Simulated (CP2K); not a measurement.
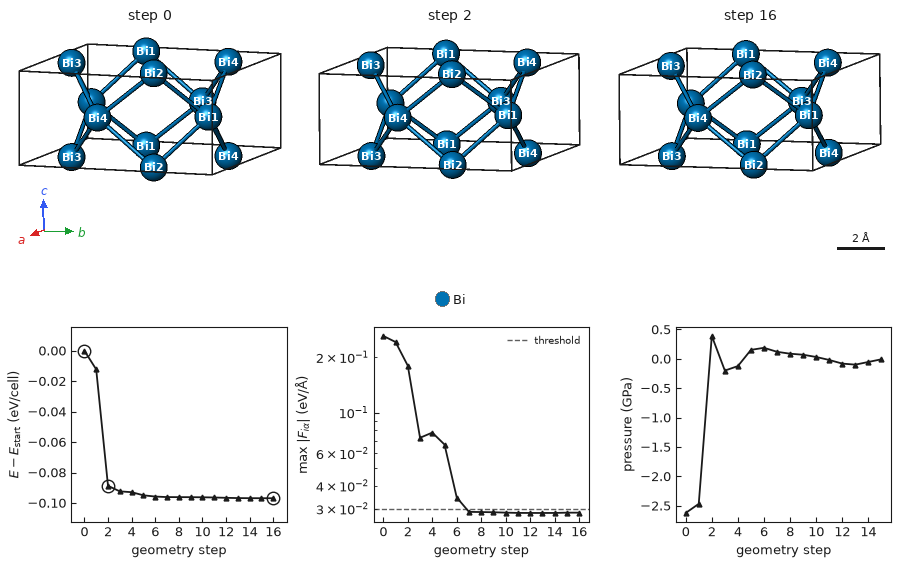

Frames of a relaxation of a crystal of Bi (set up in I4/mcm), marked on the history of the run. The picture is a ball-and-stick view of the conventional cell (2 times the calculation's cell), seen slightly off an axis. Lengths and directions refer to the drawn axes.

The run lets cell and atoms move.

Theory: CP2K, Kohn-Sham DFT of a periodic cell, LDA, GTH-PADE with UZH-TZVP basis.

Input
```
&GLOBAL
  PROJECT bi_vcrelax
  RUN_TYPE CELL_OPT
  PRINT_LEVEL LOW
&END GLOBAL
&FORCE_EVAL
  METHOD QS
  STRESS_TENSOR ANALYTICAL
  &DFT
    BASIS_SET_FILE_NAME BASIS_MOLOPT_UZH
    POTENTIAL_FILE_NAME GTH_POTENTIALS
    &MGRID
      CUTOFF 450
      REL_CUTOFF 60
      NGRIDS 4
    &END MGRID
    &QS
      METHOD GPW
      EPS_DEFAULT 1.0E-10
      EXTRAPOLATION USE_PREV_P
    &END QS
    &KPOINTS
      SCHEME MONKHORST-PACK 6 6 6
      GAMMA_CENTERED T
    &END KPOINTS
    &SCF
      SCF_GUESS ATOMIC
      EPS_SCF 1.0E-6
      MAX_SCF 100
      ADDED_MOS 14
      CHOLESKY OFF
      EPS_EIGVAL 1.0E-7
      &DIAGONALIZATION ON
        ALGORITHM STANDARD
      &END DIAGONALIZATION
      &MIXING ON
        METHOD BROYDEN_MIXING
        ALPHA 0.4
        BETA 1.5
        NBUFFER 8
      &END MIXING
      &SMEAR ON
        METHOD FERMI_DIRAC
        ELECTRONIC_TEMPERATURE [K] 580.226
      &END SMEAR
    &END SCF
    &XC
      &XC_FUNCTIONAL
        &LDA_X
        &END LDA_X
        &LDA_C_PW
        &END LDA_C_PW
      &END XC_FUNCTIONAL
    &END XC
    &PRINT
      &KPOINTS ON
      &END KPOINTS
      &MULLIKEN ON
        &EACH
          CELL_OPT 0
        &END EACH
        ADD_LAST NUMERIC
      &END MULLIKEN
      &MO ON
        ENERGIES T
        OCCUPATION_NUMBERS T
        &EACH
          QS_SCF 0
          CELL_OPT 0
        &END EACH
        ADD_LAST NUMERIC
      &END MO
    &END PRINT
  &END DFT
  &SUBSYS
    &CELL
      A 6.6232431698 0.0000000000 0.0000000000
      B -5.3348001971 3.9252078854 0.0000000000
      C -0.6442214864 -1.9626039427 6.2928939707
      PERIODIC XYZ
    &END CELL
    &COORD
      SCALED
      Bi  0.1456555000 0.3543445000 0.5000000000
      Bi  0.8543445000 0.6456555000 0.5000000000
      Bi  0.6456555000 0.1456555000 0.7913110000
      Bi  0.3543445000 0.8543445000 0.2086890000
    &END COORD
    &KIND Bi
      BASIS_SET TZVP-MOLOPT-PBE-GTH-q5
      POTENTIAL GTH-PADE-q5
    &END KIND
    &PRINT
      &ATOMIC_COORDINATES ON
      &END ATOMIC_COORDINATES
      &CELL ON
      &END CELL
    &END PRINT
  &END SUBSYS
  &PRINT
    &FORCES ON
    &END FORCES
    &STRESS_TENSOR ON
    &END STRESS_TENSOR
  &END PRINT
&END FORCE_EVAL
&MOTION
  &CELL_OPT
    OPTIMIZER BFGS
    MAX_ITER 40
    MAX_FORCE [eV*angstrom^-1] 0.03
    RMS_FORCE [eV*angstrom^-1] 0.03
    MAX_DR 1.0E-2
    RMS_DR 1.0E-2
    EXTERNAL_PRESSURE [bar] 0.0
    PRESSURE_TOLERANCE [bar] 200
    KEEP_SPACE_GROUP T
  &END CELL_OPT
  &PRINT
    &TRAJECTORY ON
    &END TRAJECTORY
    &CELL ON
    &END CELL
    &FORCES ON
    &END FORCES
    &STRESS ON
    &END STRESS
    &RESTART OFF
    &END RESTART
    &RESTART_HISTORY OFF
    &END RESTART_HISTORY
  &END PRINT
&END MOTION
```

Command:
```bash
OMP_NUM_THREADS=1 mpirun -n 3 cp2k.psmp -i bi_vcrelax.inp -o bi_vcrelax.out
```

### What happens along the run?

The energy falls by 96.9 meV per cell of the calculation in 16 geometry steps. Largest force component: 0.26 eV/Å at the start, 0.029 eV/Å at the end. The largest moves relative to the cell, 0.027 Å, are those of Bi1, Bi2, Bi3 and Bi4. Bi3 goes along [−1 −1 0]. The drawn cell changes as follows: a 8.899 → 8.852 Å (−0.5 %), b 8.899 → 8.886 Å (−0.2 %), c 4.131 → 3.956 Å (−4.2 %), α 90.0° → 89.4°, β 90.0° → 89.4°, γ 90.0° → 89.9°; the volume changes by −4.9 %. Some distances before and after: Bi1–Bi4 3.315 → 3.204 Å, Bi1–Bi3 3.315 → 3.212 Å, Bi1–Bi3 (another image) 3.315 → 3.243 Å, Bi1–Bi2 3.666 → 3.595 Å. Within 0.06 Å the space group is I4/mcm at the start and C2/m at the end; at a tighter tolerance it can be lower. From step 0 to 2: Bi atoms move most (0.04 Å), volume −5.4 %, energy −88.7 meV per cell of the calculation. From step 2 to 16: Bi atoms move most (0.02 Å), volume +0.5 %, energy −8.2 meV per cell of the calculation.

Time and hardware: the LDA cell relaxation behind this (4 atoms in its input) took 9.7 min of wall time on 3 MPI ranks of Arm Neoverse V2. The host was shared with other jobs, which can slow a run.
